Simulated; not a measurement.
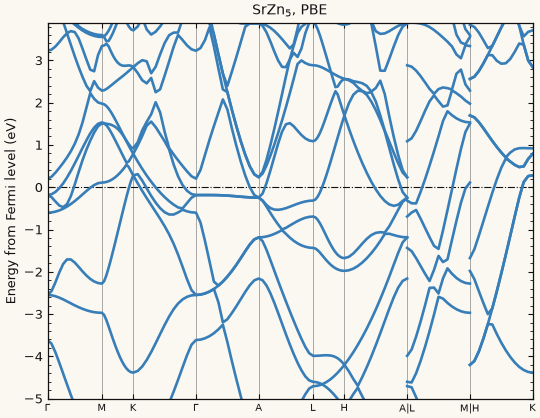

Band structure. Energies are counted from the Fermi level.

> Which Bravais lattice do the labels of the path belong to?

A hexagonal (primitive) lattice: the path Γ–M–K–Γ–A–L–H–A|L–M|H–K runs through the special points of its Brillouin zone.

The material is SrZn5, space group P6/mmm, 6 atoms in the cell; a = 5.61 Å, b = 5.61 Å, c = 4.20 Å, α = 90.00°, β = 90.00°, γ = 120.00°.

DFT PBE, scalar-relativistic, plane waves, PAW, no spin polarisation, 9×9×8 k mesh, 420 eV cutoff.

> Metal, semiconductor or insulator?

A metal: 5 bands cross the Fermi level along this path.

> On which lines of the path do bands cross the Fermi level?

Bands cross the Fermi level on every line of the path.

> Which levels at K lie nearest to the Fermi level?

At K the nearest levels lie 4.38 eV below and 0.28 eV above the Fermi level.

Time and hardware: the PBE single point behind this (6 atoms in its input) took 1.9 min of wall time on one thread (processor not recorded). The program was a development build.
